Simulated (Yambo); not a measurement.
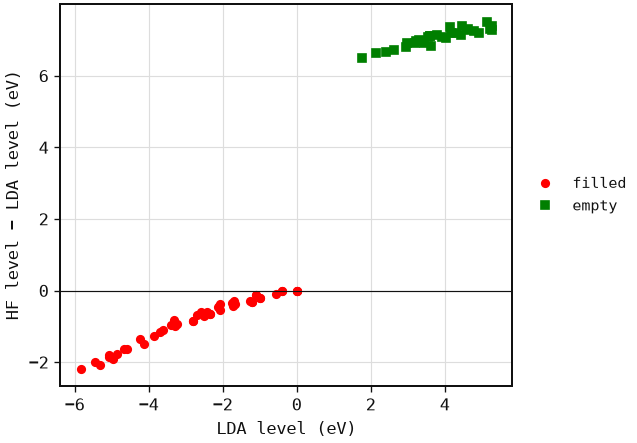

Change of each level from LDA to HF against its LDA energy, both sets counted from their own valence top. Levels over 8 eV under the top or 5 eV above the conduction bottom aren't drawn.

System: zincblende BeTe, space group F-43m (No. 216), 2 atoms in the primitive cell; cubic a = 5.540 Å. Starting point: LDA, PseudoDojo 0.4.1 SR LDA standard, no spin polarisation, no spin-orbit coupling, 6×6×6 k mesh, 1197 eV cutoff, fixed occupations (Yambo). Many-body step: HF with cutoff of exchange and Vxc 88 Ry.

Q: By how much does the gap open?

A: Over the k points that were corrected, the smallest gap goes from 1.78 eV in LDA (Γ to X) to 8.28 eV in HF (Γ to X), a change of +6.50 eV (+366 %).

Q: Is the valence band stretched or squeezed?

A: Down to 5.8 eV under the top, the filled levels drop by about 0.40 eV more for each eV of depth, so the valence band is stretched by about 40 %.

Q: Is the correction a rigid shift of the empty levels?

A: Counted from the valence top, the lowest empty level moves by +7.12 eV at Γ, +6.97 eV at L and +6.50 eV at X; over the 16 points that were corrected the shifts run from +6.50 to +7.35 eV: a spread of 0.85 eV on a mean of 6.94 eV, so one scissor shift doesn't describe this level. Only two empty levels a point were corrected, so a higher one could drop under them. The top filled level also moves against the valence top, by −0.85 eV at X.

| k point | LDA direct gap (eV) | HF direct gap (eV) |
| --- | --- | --- |
| Γ | 3.60 | 10.72 |
| L | 4.42 | 11.69 |
| X | 4.59 | 11.95 |

Hartree-Fock has no screening and overstates gaps by far. The potentials hold a filled d shell without the s and p states of that shell, which can shift GW gaps by tenths of an eV, either way. Spin-orbit coupling is left out, which matters for Te. The k mesh is thin for exact exchange.

Time and hardware: the Yambo run behind this (2 atoms in its input) needed 3.2 min (wall time) on one thread of Intel Xeon at 2.5 GHz (Skylake/Cascade Lake). The host was shared with other jobs, which can slow a run. The ground-state run before it isn't counted.
